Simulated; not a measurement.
# Al5Cu2: geometry relaxation (part 2 of 2)

The same run, continued: Al5Cu2 (slab, 14 atoms in the cell); DFT r2SCAN, scalar-relativistic, plane waves, PAW, no spin polarisation; cutoff 500 eV, 9×9×1 k-mesh, Gaussian smearing of 0.1 eV. The structure derives from a Materials Project entry. It belongs to a series of runs on one base structure; here: (0 0 1) slab, atoms relaxed.

Geometry of the input (Å; fractional positions):
```
4.0547  0.0000  0.0000
0.0000  4.0547  0.0000
0.0000  0.0000  26.4680
Al 0.5000  0.0000  0.2834
Al 0.0000  0.5000  0.2834
Cu 0.0000  0.0000  0.3375
Al 0.0000  0.5000  0.3917
Al 0.5000  0.0000  0.3917
Cu 0.5000  0.5000  0.4458
Al 0.5000  0.0000  0.5000
Al 0.0000  0.5000  0.5000
Cu 0.0000  0.0000  0.5542
Al 0.0000  0.5000  0.6083
Al 0.5000  0.0000  0.6083
Cu 0.5000  0.5000  0.6625
Al 0.5000  0.0000  0.7166
Al 0.0000  0.5000  0.7166
```

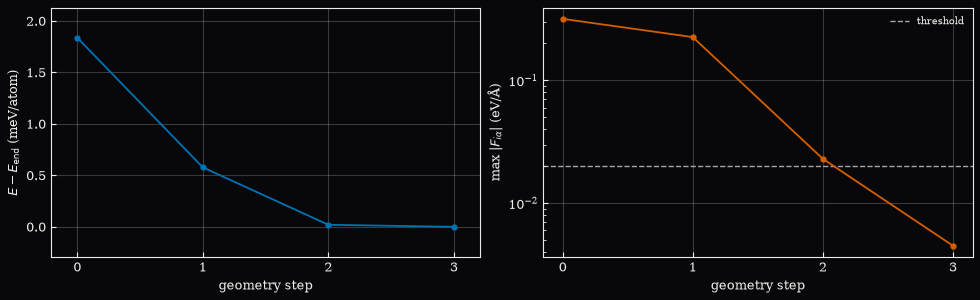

Figure 1. Progress of the relaxation, step by step (the first geometry is step 0 here and step 1 in the log).

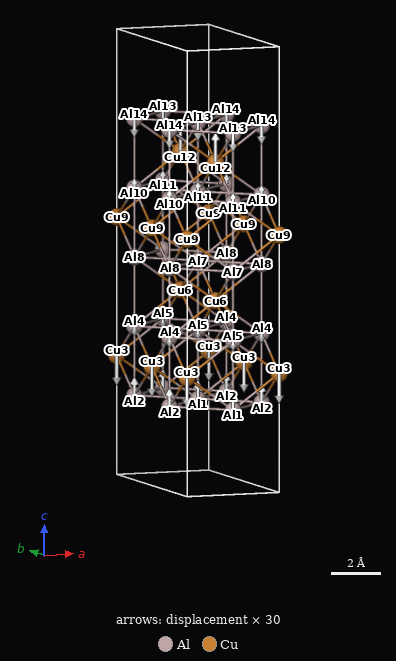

Figure 2. The starting structure with the displacements as white arrows, magnified 30 times (ball-and-stick view of the 1 × 2 repeat of the cell, with the vacuum cut short, seen slightly off an axis). The energy falls by 1.8 meV per atom in 3 geometry steps. Largest force component: 0.32 eV/Å at the start, 0.0045 eV/Å at the end. The largest moves, 0.043 Å, are those of Cu3 and Cu12. Largest moves by element: Cu 0.043 Å, Al 0.027 Å. The cell stays as it was. Among the contacts that change: Al10–Al14 2.867 → 2.826 Å, Al1–Cu3 2.483 → 2.443 Å, Al10–Cu12 2.483 → 2.499 Å, Al4–Al8 2.867 → 2.881 Å. (Atoms are counted from 1 in the order of the input.)

```
WARN: The output density's exchange-correlation potential varies sharply where the density is thin. Do not read a vacuum level from v_tot or v_xc, or from such a field of the output density. On a cell that repeats whose density bears no net charge and no dipole along the vacuum's axis use v_es (v_loc + v_h of the components); under efield.dipole_correction with no amplitude use v_es + v_field, which holds any external_charges[].barrier, or the levels of the report's work_function block, which leave it out; under a non-zero efield.amplitude the vacuum is tilted and has no level; on a cell that repeats and bears such a dipole with no correction it is tilted too, and efield.dipole_correction with no amplitude gives each side of its ramp a level where efield: is served; in a cell that repeats whose density bears a net charge (total_charge, or a fill off its count) it is curved and has none; of a slab under crystal.periodic whose density bears no net charge use v_es, which has a level on each side, short of where the two are joined; of another it falls or rises all the way out and has none; of a slab beside external_charges read slab_vacuum_level instead, which it has where they leave it neutral. The grid or the basis barely resolves most such structure, and the values can differ between equally converged runs; as a rule a tighter scf.convergence.dr2_threshold does not remove it. Where the density itself ripples (under the LDA too) a higher basis.ecutwfc lessens it. The files hold the spikes' plane waves up to the density's cutoff. Files: v_tot_of_output_density and the like, and their columns of v_z.tsv (output.write_potential); v_xc_of_output_density and the like, and their columns of v_comp_z.tsv (output.write_potential_components). Measured: with its Gaussian average of σ = 0.25 Å subtracted twice, the exchange-correlation potential is over 0.1 eV at 1668 of the grid points where the equally averaged density (valence and model cores) is under 1e-3 e/Å³, and 0.685 eV at the most among them, at an averaged density of 2.3e-8 e/Å³. The input density's (outcome.potential() and, of a run that writes arrays, v_tot and v_xc) is over 0.1 eV, so measured, at 64 points of its own thin density, 0.187 eV at the most. See output.write_potential in the manual, Limitations
SCF converged after 3 iterations
Free energy (F): -31928.591395 eV
Harris-Foulkes:  -31928.591395 eV  (|F-HF|=1.62e-9)
Internal energy: -31928.549795 eV  (E = F + TS)
E sigma→0 (E₀):  -31928.570595 eV
Entropy (-TS):   -0.041600 eV (-2.971 meV/atom)
Fermi energy:    2.610887 eV
Dipole field:    D = 0.000001 V/Å  (p = 0.000003 e·Å, saw-weighted, corrected)
Work function:   Φ+ = 4.2354 eV   Φ− = 4.2354 eV
Levels:          The Fermi level and band energies are counted from a zero that moves with the ramp; work functions are not
--- Per-component energies (eV) ---
  E_band       = -2744.963686
  E_kinetic    = 1422.977029
  E_local      = -103693.144848  (includes V_loc(G=0)·N_el)
  E_nonlocal   = 1639.680697
  E_hartree    = 50293.527921
  E_xc         = -702.854096
  E_vxc        = -814.160734  (∫ρ·V_xc dr)
  E_paw        = -11410.739192  (= ΣΔE_a)
  E_vpaw       = -1938.213097  (= ΣTr[D̂ρ^β])
  E_aug_tail   = 0.000584  (compensation charges beyond the density's cutoff)
  E_vtau       = 50.843697  (kinetic-family band-sum trace: ∫τ·v_τ [+ j·A + Jᵃ·Aᵃ] dr)
  E_efield     = 0.000000  (sawtooth field / dipole correction)
  E_vefield    = -0.000000  (∫n·V_field dr)
  E_ewald      = 30523.807622
  E_core_change = -1.805512  (= ΣΔE_core)
  E_smearing   = -0.041600  (= −TS)
  E_closure    = -0.000000  (closes the sum)
  Σ components = -31928.591395   (vs F -31928.591395, Δ=0.00e0)
--- Forces (eV/Å), atoms counted from 1 ---
  atom   1  Al     0.00000000     0.00000000     0.00123460
  atom   2  Al    -0.00000000     0.00000000     0.00123460
  atom   3  Cu    -0.00000000     0.00000000     0.00010543
  atom   4  Al     0.00000000     0.00000000    -0.00045480
  atom   5  Al     0.00000000     0.00000000    -0.00045480
  atom   6  Cu     0.00000000     0.00000000     0.00443107
  atom   7  Al     0.00000000     0.00000000     0.00000924
  atom   8  Al     0.00000000     0.00000000     0.00000924
  atom   9  Cu    -0.00000000     0.00000000    -0.00449448
  atom  10  Al     0.00000000     0.00000000     0.00045658
  atom  11  Al    -0.00000000     0.00000000     0.00045658
  atom  12  Cu    -0.00000000     0.00000000    -0.00012886
  atom  13  Al    -0.00000000     0.00000000    -0.00120141
  atom  14  Al    -0.00000000     0.00000000    -0.00120141
  max |Σ_I F_I| component: 1.57e-6 eV/Å
--- Band table (eV; the first three rows and the last of 15) ---
  k-point 0: bands = ["-115.1922", "-115.1922", "-115.0663", "-115.0663", "-70.9909", "-70.9909", "-70.9909", "-70.9909", "-70.9692", "-70.9692", "-70.8581", "-70.8581", "-70.8580", "-70.8580", "-70.8486", "-70.8485", "-7.9862", "-7.5280", "-6.6450", "-5.4272", "-4.0816", "-2.6211", "-2.5888", "-2.5542", "-2.3347", "-2.1167", "-2.0346", "-2.0346", "-1.9902", "-1.9902", "-1.9807", "-1.8201", "-1.8201", "-1.7039", "-1.5947", "-1.5947", "-1.5301", "-1.5249", "-1.5123", "-1.3919", "-1.3117", "-0.9104", "0.3062", "0.6946", "0.6946", "1.2482", "1.2482", "2.0624", "2.2598", "2.2598", "3.3162", "3.5201", "3.6047", "3.6047", "3.6941", "4.0720", "4.5343", "4.9012", "4.9501", "5.0448", "5.2522", "5.2522", "5.8389", "6.1626", "6.3566", "6.7127", "6.8040"]
  k-point 1: bands = ["-115.1922", "-115.1922", "-115.0663", "-115.0663", "-70.9910", "-70.9909", "-70.9909", "-70.9909", "-70.9692", "-70.9692", "-70.8581", "-70.8581", "-70.8580", "-70.8580", "-70.8486", "-70.8485", "-7.8693", "-7.4128", "-6.5332", "-5.3215", "-3.9934", "-2.6799", "-2.5940", "-2.5195", "-2.3659", "-2.1488", "-2.0616", "-2.0192", "-2.0041", "-1.9829", "-1.9421", "-1.8437", "-1.8254", "-1.6557", "-1.6245", "-1.5569", "-1.5392", "-1.5321", "-1.5010", "-1.3984", "-1.3371", "-1.0500", "0.0149", "0.1205", "0.7913", "0.8376", "1.1607", "1.3665", "2.3195", "2.3559", "2.3885", "3.6823", "3.7256", "3.7803", "3.8122", "4.1358", "4.5427", "5.2113", "5.2137", "5.3299", "5.5744", "5.6649", "5.7419", "6.2966", "6.7052", "6.7202", "6.9276"]
  k-point 2: bands = ["-115.1922", "-115.1922", "-115.0663", "-115.0663", "-70.9910", "-70.9910", "-70.9909", "-70.9909", "-70.9692", "-70.9692", "-70.8581", "-70.8581", "-70.8580", "-70.8580", "-70.8486", "-70.8485", "-7.5209", "-7.0707", "-6.2040", "-5.0186", "-3.7412", "-3.0432", "-2.8372", "-2.5222", "-2.3534", "-2.2487", "-2.1215", "-1.9779", "-1.9771", "-1.9641", "-1.9135", "-1.8715", "-1.8403", "-1.6861", "-1.5764", "-1.5661", "-1.5506", "-1.4920", "-1.4825", "-1.4384", "-1.4143", "-1.3864", "-0.9240", "-0.3947", "-0.0674", "0.7394", "1.0385", "1.2377", "1.7052", "2.2792", "2.5697", "2.6264", "3.5614", "3.8788", "4.1191", "4.1853", "4.7131", "4.8237", "5.5573", "5.5702", "5.9657", "6.4198", "6.6222", "7.0416", "7.1502", "7.2454", "7.3890"]
  k-point 14: bands = ["-115.1922", "-115.1922", "-115.0663", "-115.0663", "-70.9910", "-70.9910", "-70.9910", "-70.9910", "-70.9692", "-70.9692", "-70.8581", "-70.8581", "-70.8581", "-70.8581", "-70.8485", "-70.8485", "-4.3975", "-4.0399", "-3.6238", "-3.4606", "-3.3688", "-3.3353", "-2.8763", "-2.8023", "-2.7106", "-2.7030", "-2.5573", "-2.5275", "-2.4961", "-2.4072", "-2.2170", "-2.0662", "-1.6434", "-1.6401", "-1.6245", "-1.5248", "-1.5009", "-1.4826", "-1.4763", "-1.4404", "-1.3696", "-1.3470", "-1.2609", "-1.2295", "-1.0135", "-0.9935", "-0.5189", "-0.2130", "-0.0390", "0.3123", "0.3214", "0.3547", "0.6708", "0.8444", "2.0283", "2.3362", "2.3368", "2.4340", "4.4210", "4.7136", "5.0066", "5.2695", "6.2045", "6.3481", "6.6813", "6.7338", "7.8663"]
--- Relaxed structure (4 steps of the walk, 4 accepted, 0 SCFs on fresh bases) ---
  F+E_penalty+E_count = -31928.59139506 eV   max|allowed force component| = 4.506e-3 eV/Å
  atoms:
    - { symbol: Al, position: [0.5, 0.0, 0.2843783719083775] }
    - { symbol: Al, position: [2.1035062276991012e-33, 0.5, 0.2843783719083775] }
    - { symbol: Cu, position: [-8.536163982082158e-33, 0.0, 0.33590836180565853] }
    - { symbol: Al, position: [1.9135121168101502e-33, 0.5, 0.3911399594274712] }
    - { symbol: Al, position: [0.5, 0.0, 0.3911399594274712] }
    - { symbol: Cu, position: [0.5, 0.5, 0.4455925654435394] }
    - { symbol: Al, position: [0.5, 0.0, 0.5000000512817777] }
    - { symbol: Al, position: [-3.976305320747334e-33, 0.5, 0.5000000512817777] }
    - { symbol: Cu, position: [-2.4563524336357252e-33, 0.0, 0.5544077916877216] }
    - { symbol: Al, position: [-5.4962582078589435e-33, 0.5, 0.6088600726658385] }
    - { symbol: Al, position: [0.5, 0.0, 0.6088600726658385] }
    - { symbol: Cu, position: [0.5, 0.5, 0.6640917125258102] }
    - { symbol: Al, position: [0.5, 0.0, 0.7156213289851695] }
    - { symbol: Al, position: [3.62345911481071e-33, 0.5, 0.7156213289851695] }
```

Trajectory as extended XYZ (Å, eV, eV/Å), 4 frames, from step=1 to step=4
```
14
Lattice="4.0547 0.0000 0.0000 0.0000 4.0547 0.0000 0.0000 0.0000 26.4680" Properties=species:S:1:pos:R:3:forces:R:3 step=1 energy=-31928.56567
Al    2.0274    0.0000    7.5000    0.0000   0.0000   0.1797
Al    0.0000    2.0274    7.5000    0.0000   0.0000   0.1797
Cu    0.0000    0.0000    8.9335    0.0000   0.0000  -0.3172
Al    0.0000    2.0274   10.3670    0.0000   0.0000  -0.0819
Al    2.0274    0.0000   10.3670    0.0000   0.0000  -0.0819
Cu    2.0274    2.0274   11.8005    0.0000   0.0000   0.0352
Al    2.0274    0.0000   13.2340    0.0000   0.0000  -0.0002
Al    0.0000    2.0274   13.2340    0.0000   0.0000  -0.0002
Cu    0.0000    0.0000   14.6675    0.0000   0.0000  -0.0351
Al    0.0000    2.0274   16.1010    0.0000   0.0000   0.0819
Al    2.0274    0.0000   16.1010    0.0000   0.0000   0.0819
Cu    2.0274    2.0274   17.5345    0.0000   0.0000   0.3170
Al    2.0274    0.0000   18.9679    0.0000   0.0000  -0.1794
Al    0.0000    2.0274   18.9679    0.0000   0.0000  -0.1794
14
Lattice="4.0547 0.0000 0.0000 0.0000 4.0547 0.0000 0.0000 0.0000 26.4680" Properties=species:S:1:pos:R:3:forces:R:3 step=2 energy=-31928.58331
Al    2.0274    0.0000    7.5142    0.0000   0.0000   0.0786
Al    0.0000    2.0274    7.5142    0.0000   0.0000   0.0786
Cu    0.0000    0.0000    8.9175    0.0000   0.0000  -0.2252
Al    0.0000    2.0274   10.3520    0.0000   0.0000   0.0198
Al    2.0274    0.0000   10.3520    0.0000   0.0000   0.0198
Cu    2.0274    2.0274   11.7947    0.0000   0.0000   0.0183
Al    2.0274    0.0000   13.2339    0.0000   0.0000   0.0002
Al    0.0000    2.0274   13.2339    0.0000   0.0000   0.0002
Cu    0.0000    0.0000   14.6732    0.0000   0.0000  -0.0183
Al    0.0000    2.0274   16.1160    0.0000   0.0000  -0.0196
Al    2.0274    0.0000   16.1160    0.0000   0.0000  -0.0196
Cu    2.0274    2.0274   17.5504    0.0000   0.0000   0.2252
Al    2.0274    0.0000   18.9538    0.0000   0.0000  -0.0790
Al    0.0000    2.0274   18.9538    0.0000   0.0000  -0.0790
14
Lattice="4.0547 0.0000 0.0000 0.0000 4.0547 0.0000 0.0000 0.0000 26.4680" Properties=species:S:1:pos:R:3:forces:R:3 step=3 energy=-31928.59111
Al    2.0274    0.0000    7.5217    0.0000   0.0000   0.0061
Al    0.0000    2.0274    7.5217    0.0000   0.0000   0.0061
Cu    0.0000    0.0000    8.8898    0.0000   0.0000  -0.0214
Al    0.0000    2.0274   10.3478    0.0000   0.0000   0.0220
Al    2.0274    0.0000   10.3478    0.0000   0.0000   0.0220
Cu    2.0274    2.0274   11.7948    0.0000   0.0000  -0.0230
Al    2.0274    0.0000   13.2340    0.0000   0.0000  -0.0002
Al    0.0000    2.0274   13.2340    0.0000   0.0000  -0.0002
Cu    0.0000    0.0000   14.6732    0.0000   0.0000   0.0230
Al    0.0000    2.0274   16.1202    0.0000   0.0000  -0.0222
Al    2.0274    0.0000   16.1202    0.0000   0.0000  -0.0222
Cu    2.0274    2.0274   17.5781    0.0000   0.0000   0.0216
Al    2.0274    0.0000   18.9461    0.0000   0.0000  -0.0057
Al    0.0000    2.0274   18.9461    0.0000   0.0000  -0.0057
14
Lattice="4.0547 0.0000 0.0000 0.0000 4.0547 0.0000 0.0000 0.0000 26.4680" Properties=species:S:1:pos:R:3:forces:R:3 step=4 energy=-31928.59139
Al    2.0274    0.0000    7.5269    0.0000   0.0000   0.0012
Al    0.0000    2.0274    7.5269    0.0000   0.0000   0.0012
Cu    0.0000    0.0000    8.8908    0.0000   0.0000   0.0001
Al    0.0000    2.0274   10.3527    0.0000   0.0000  -0.0004
Al    2.0274    0.0000   10.3527    0.0000   0.0000  -0.0004
Cu    2.0274    2.0274   11.7939    0.0000   0.0000   0.0044
Al    2.0274    0.0000   13.2340    0.0000   0.0000   0.0000
Al    0.0000    2.0274   13.2340    0.0000   0.0000   0.0000
Cu    0.0000    0.0000   14.6740    0.0000   0.0000  -0.0045
Al    0.0000    2.0274   16.1153    0.0000   0.0000   0.0005
Al    2.0274    0.0000   16.1153    0.0000   0.0000   0.0005
Cu    2.0274    2.0274   17.5771    0.0000   0.0000  -0.0001
Al    2.0274    0.0000   18.9410    0.0000   0.0000  -0.0012
Al    0.0000    2.0274   18.9410    0.0000   0.0000  -0.0012
```

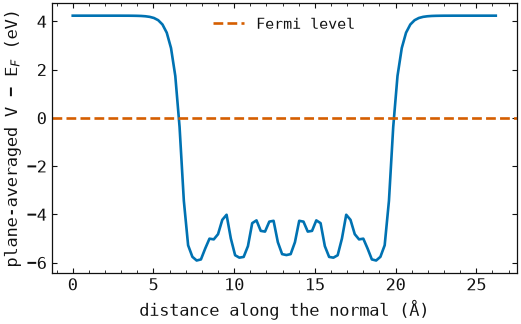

Figure 3. Plane average of the electrostatic potential energy of an electron across the cell, from the Fermi level. The vacuum level lies 4.24 eV above the Fermi level.

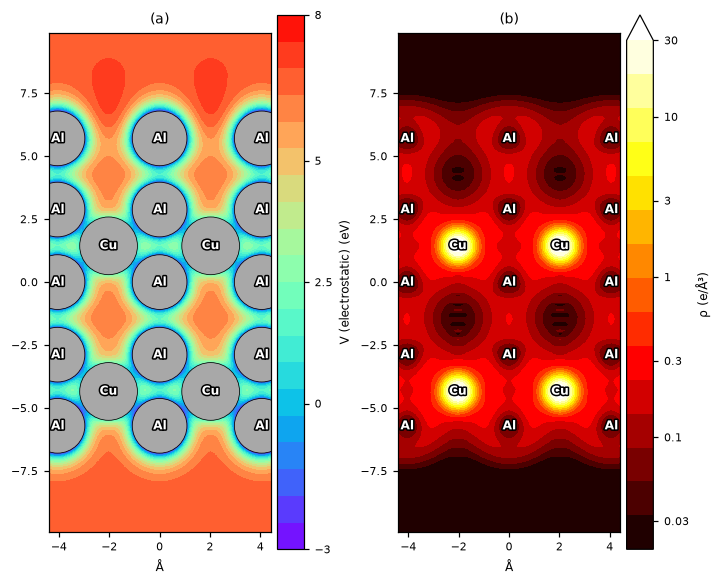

Figure 4. (a) electrostatic potential (local pseudopotential plus Hartree) felt by an electron; (b) valence pseudo-density on the (010) plane of the calculation cell, a cut from vacuum to vacuum. Grey discs, where drawn, cover atomic cores. Al–Cu (2.44 Å): ρ is about 0.34 e/Å³ halfway. Al–Al (2.83 Å): ρ at the midpoint is about 0.22 e/Å³. Al–Cu (2.49 Å): ρ at the midpoint is about 0.32 e/Å³. Al–Al (2.88 Å): ρ at the midpoint is about 0.24 e/Å³. The density dies away to nearly zero in the vacuum. The plotted fields are those of the smooth pseudo-waves, so they aren't physical inside the PAW spheres.

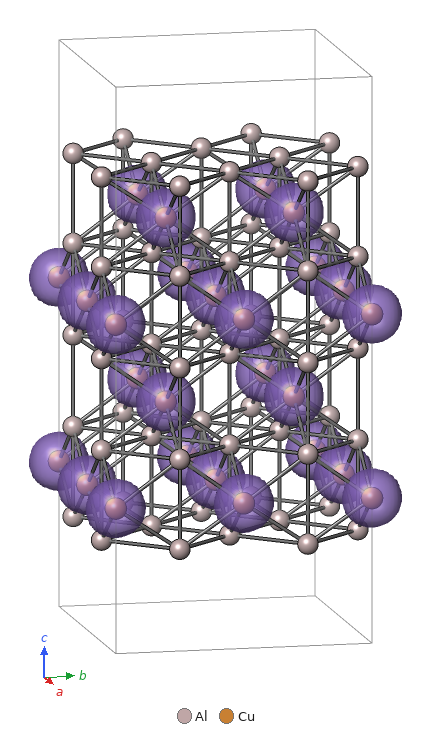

Figure 5. Isosurface of the valence pseudo-density at 0.6 e/Å³ (purple), seen slightly off an axis. Sticks mark near contacts. At this value the density breaks into separate islands; it holds about 65 % of the electrons treated as valence (semicore included). It is pinched off along the Al–Cu (2.44 Å), Al–Al (2.83 Å), Al–Cu (2.49 Å) and Al–Al (2.87 Å) contacts. On the grid the lowest density along these lines, outside the cores, is 0.28 e/Å³ (Al–Cu, 2.44 Å), 0.22 e/Å³ (Al–Al, 2.83 Å), 0.27 e/Å³ (Al–Cu, 2.49 Å) and 0.22 e/Å³ (Al–Al, 2.87 Å).

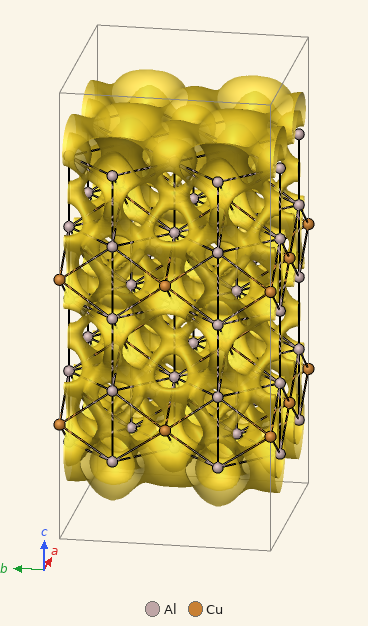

Figure 6. Isosurface of the ELF at 0.6 (yellow), seen at an oblique angle. Core shells and regions of very low density are left out. Sticks mark near contacts. Along the contacts the grid gives the following. Al–Cu (2.44 Å): the ELF peaks at about 0.65 between the atoms. Al–Al (2.83 Å): the ELF peaks at about 0.65 between the atoms.

Key numbers

| quantity | value |
| --- | --- |
| outcome | converged |
| electrons treated | 106 |
| free energy | −31928.5914 eV |
| work function, top face | 4.24 eV |
| work function, bottom face | 4.24 eV |
| Fermi energy | 2.611 eV |
| gap on the k-point mesh | none (metallic) |
| final volume | 435.15 Å³ |
| work function (upper face) | 4.24 eV |
| largest force (length of the vector) at the end | 0.004 eV/Å |
| hardware | 2 threads of AMD EPYC (Zen 5), 16 GiB of memory available, shared host |
| wall time | 74 s (CPU time 2.5 min) |
| peak memory | 1.8 GiB |

The program warns: the exchange-correlation potential is rough where the density is thin.
